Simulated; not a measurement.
```
CELL_PARAMETERS angstrom
3.23088 0.00000 0.00000
-1.61544 2.79803 0.00000
0.00000 0.00000 12.41704
ATOMIC_POSITIONS crystal
W 0.66667 0.33333 0.24992
W 0.33333 0.66667 0.75008
Se 0.33333 0.66667 0.38529
Se 0.66667 0.33333 0.88545
Se 0.33333 0.66667 0.11455
Se 0.66667 0.33333 0.61471
```

Space group P6₃/mmc; a structure from a database of computed crystals, not necessarily the ambient phase.

All numbers below come from DFT PBEsol+D3(BJ), scalar-relativistic, plane waves, PAW.

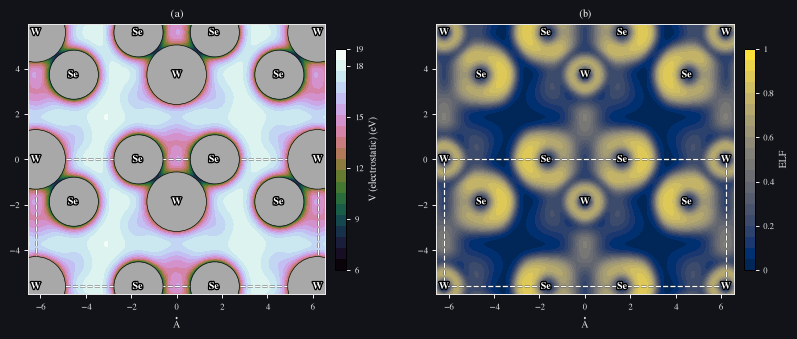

WSe2. (a) electrostatic potential (local pseudopotential plus Hartree) felt by an electron; (b) electron localisation function on the (110) plane of the conventional cell. Grey discs cover the atomic cores in the potential map.

Core electrons are frozen (PAW), and the valence fields are smoothed inside the atomic spheres.

### Read the bonding off the picture.

The section cuts through W and Se sites. W–Se (2.51 Å): the ELF is about 0.50 at the midpoint. The features right at W lie inside the PAW spheres, where the map follows smoothed inner orbitals and isn't to be read closely. Outside the cores the potential energy rises away from the atoms and is highest about 2.3 Å from the nearest atoms; its zero is arbitrary.

### Does the calculation give a band gap?

It is gapped, with a Kohn–Sham gap of 0.71 eV on the k-point mesh (the band edges may lie off the mesh, which would make the gap smaller).

Timing: a run of the PBEsol+D3(BJ) cell relaxation behind this (6 atoms in its input) took 23 s of wall time on one thread of Intel Xeon 6975P-C (Granite Rapids), with a peak memory of 0.65 GiB. Launch command: `dft run input.yaml --threads 1 --pin off --max-ram 2560MiB --backend cpu --events-out ev --progress --plain --runs-dir out`. The host was shared with other jobs. The program was a development build.
